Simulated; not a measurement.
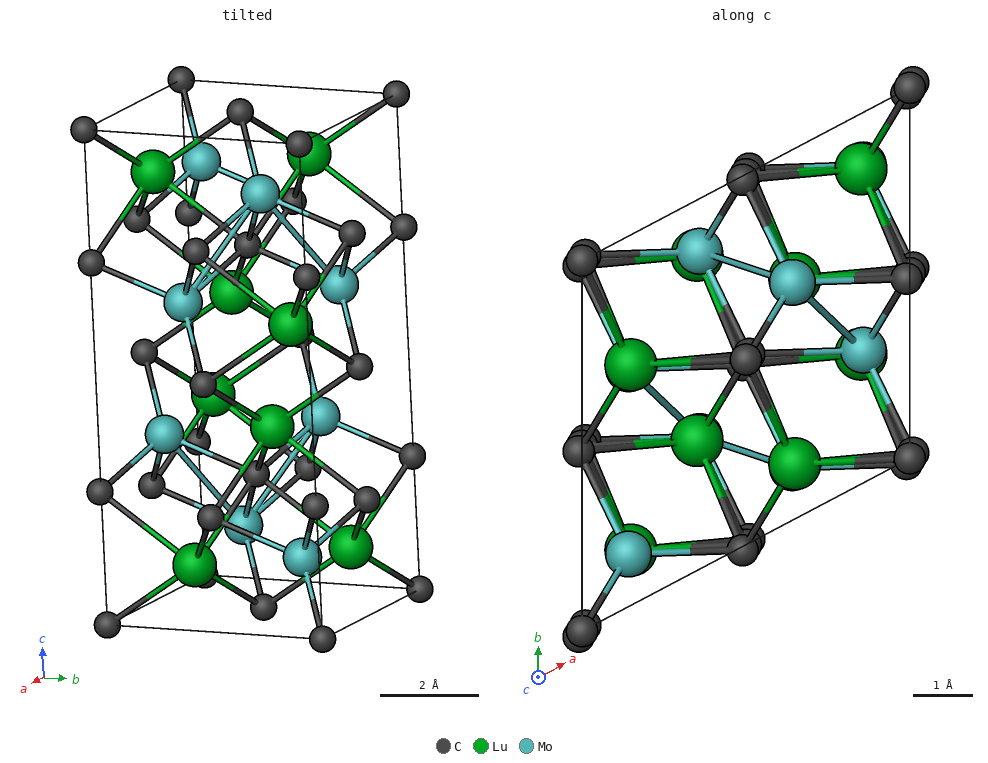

The image is a ball-and-stick drawing of a crystal, viewed slightly off an axis and along the c axis. The wireframe shows the simulation cell.

The input file of the run:
```yaml
crystal:
  lattice:
    - [-1.8398139877, 3.2910779456, 5.2195793121]
    - [-1.8398139877, -3.2910779456, 5.2195793121]
    - [9.301246665, 0.0, 5.1942057316]
  atoms:
    - { symbol: C, position: [0.989862562, 0.989862562, 0.267530883] }
    - { symbol: C, position: [0.489862562, 0.489862562, 0.267530883] }
    - { symbol: C, position: [0.489862562, 0.989862562, 0.767530883] }
    - { symbol: C, position: [0.989862562, 0.489862562, 0.767530883] }
    - { symbol: C, position: [0.010137438, 0.010137438, 0.732469117] }
    - { symbol: C, position: [0.510137438, 0.510137438, 0.732469117] }
    - { symbol: C, position: [0.510137438, 0.010137438, 0.232469117] }
    - { symbol: C, position: [0.010137438, 0.510137438, 0.232469117] }
    - { symbol: C, position: [0.0, 0.0, 0.0] }
    - { symbol: C, position: [0.5, 0.5, 0.0] }
    - { symbol: C, position: [0.5, 0.0, 0.5] }
    - { symbol: C, position: [0.0, 0.5, 0.5] }
    - { symbol: Lu, position: [0.8509016163, 0.8509016163, 0.6161865188] }
    - { symbol: Lu, position: [0.3509016163, 0.3509016163, 0.6161865188] }
    - { symbol: Lu, position: [0.3509016163, 0.8509016163, 0.1161865188] }
    - { symbol: Lu, position: [0.8509016163, 0.3509016163, 0.1161865188] }
    - { symbol: Lu, position: [0.1490983837, 0.1490983837, 0.3838134812] }
    - { symbol: Lu, position: [0.6490983837, 0.6490983837, 0.3838134812] }
    - { symbol: Lu, position: [0.6490983837, 0.1490983837, 0.8838134812] }
    - { symbol: Lu, position: [0.1490983837, 0.6490983837, 0.8838134812] }
    - { symbol: Mo, position: [0.6417908327, 0.6417908327, 0.8528886194] }
    - { symbol: Mo, position: [0.1417908327, 0.1417908327, 0.8528886194] }
    - { symbol: Mo, position: [0.1417908327, 0.6417908327, 0.3528886194] }
    - { symbol: Mo, position: [0.6417908327, 0.1417908327, 0.3528886194] }
    - { symbol: Mo, position: [0.3582091673, 0.3582091673, 0.1471113806] }
    - { symbol: Mo, position: [0.8582091673, 0.8582091673, 0.1471113806] }
    - { symbol: Mo, position: [0.8582091673, 0.3582091673, 0.6471113806] }
    - { symbol: Mo, position: [0.3582091673, 0.8582091673, 0.6471113806] }
basis:
  ecutwfc: 420
kpoints:
  mp_grid: { grid: [4, 4, 2] }
hamiltonian:
  xc: pbesol
scf:
  occupations: { method: gaussian, width: 0.05 }
output:
  forces: true
  stress: true
  eigenvalues: true
  write_density: true
  write_potential: true
  elf: true
  volumetric_format: npy
```
Run as:
```sh
dft run input.yaml --threads 8 --pin off --max-ram 14336MiB --backend cpu --events-out ev --progress --plain --runs-dir out
```

The numbers come from DFT PBEsol, scalar-relativistic, plane waves, PAW, using a basis cut at 420 eV, k-point mesh 4×4×2, Gaussian smearing of 0.05 eV, no spin polarisation.

**What is the electronic character?**

A metal: bands cross the Fermi level.

**Give the pressure and its sign.**

The computed pressure is 0.1 GPa, close to zero.

Its origin is a structure listed in the Materials Project, with elements exchanged, so it need not be a known form of the compound. Earlier steps of the study may have refined or changed the cell and positions. It went into a calculation with the program.

The PBEsol single point behind this (28 atoms in its input) took 17 s of wall time on 8 threads of Intel Xeon Platinum 8375C (Ice Lake), with a peak memory of 3.5 GiB. The host was shared, so the time is rough. The program was a development build.
